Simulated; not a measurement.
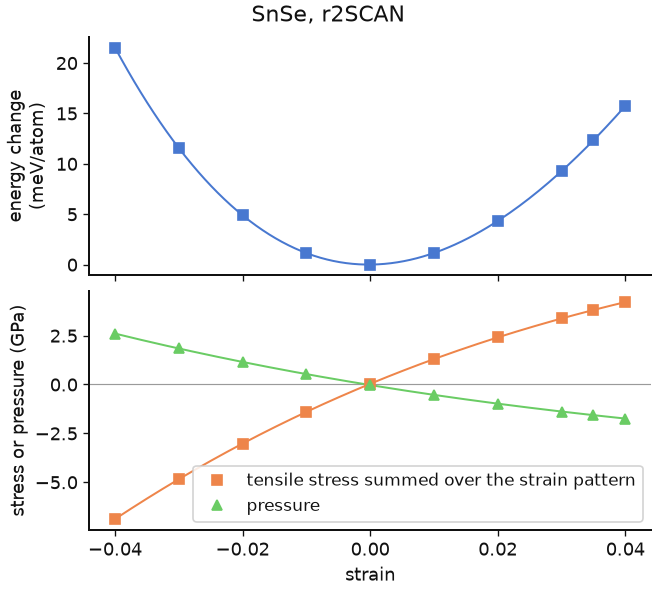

The plot gives the computed energy change, tensile stress summed over the strain pattern and pressure against strain for SnSe, space group Fm-3m (No. 225).

Cell as given: a = 4.257 Å, b = 4.257 Å, c = 4.257 Å, α = 60.00°, β = 60.00°, γ = 60.00°; 2 atoms.

Calculation: homogeneous strain of a crystal along one Voigt pattern with engineering shear, fractional coordinates fixed, by plane-wave density functional theory with PAW datasets, free energies less that of the undisturbed cell, pressure positive in compression; scalar-relativistic. Level: r2SCAN, no spin polarisation.

wave cutoff 500 eV; k mesh 10×10×10; occupations Gaussian; smearing width 0.05 eV; k shift (0, 0, 0) (mesh steps); start as given; strain pattern (0, 0, 1, 0, 0, 0) (xx yy zz yz xz xy with engineering shear).

Tabulate the plotted points.

```
strain  energy change (meV/atom)  tensile stress summed over the strain pattern (GPa)  pressure (GPa)
-0.040                     21.52                                                 -6.9           2.602
-0.030                     11.56                                                 -4.8           1.839
-0.020                      4.89                                                 -3.0           1.150
-0.010                      1.14                                                 -1.4           0.528
 0.000                      0.00                                                  0.0          -0.031
 0.010                      1.15                                                  1.3          -0.534
 0.020                      4.33                                                  2.4          -0.984
 0.030                      9.27                                                  3.4          -1.387
 0.035                     12.33                                                  3.8          -1.572
 0.040                     15.74                                                  4.2          -1.747
```

Caveats: reference crystal is not relaxed.

Time and hardware: 10 of the runs behind this (r2SCAN single point; inputs of 2 atoms) took 12 to 19 s of wall time each (median 15 s), on one thread of AMD EPYC 7R43 (Zen 3) or Intel Xeon Platinum 8259CL (Skylake/Cascade Lake). Launch command: `dft run input.yaml --threads 1 --pin off --max-ram 2560MiB --backend cpu --events-out ev --progress --plain --runs-dir out`. The hosts were shared with other jobs. The program was a development build.
